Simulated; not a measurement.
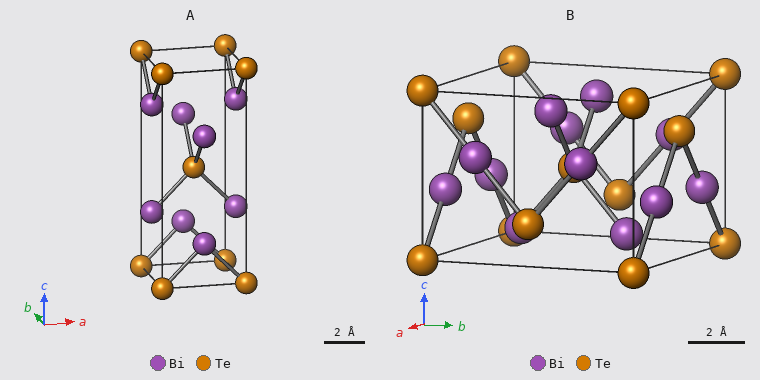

Two structures of Bi2Te, each relaxed to rest (conventional cells in solid outline, small ones repeated, not to one scale). Method: DFT PBE, scalar-relativistic, plane waves, PAW, without spin polarisation.

### Name structures A and B.

A: 6 atoms a cell on a primitive tetragonal lattice, P4_2/nmc. B: 12 atoms a cell on a body-centred tetragonal lattice, I4_1/amd.

### Which polymorph is favoured?

B is lower, by 114 meV/atom at this level of theory (energies at zero smearing). Volumes: A 37.4, B 36.1 Å³/atom.

One or both may be structure types tried for this composition rather than known phases.

Cost: of two timed runs behind this (PBE cell relaxation), the shorter needed 49 s of wall time and the longer 10 min, on one thread of Intel Xeon 6975P-C (Granite Rapids) or Intel Xeon Platinum 8259CL (Skylake/Cascade Lake). Shared hosts; development build.
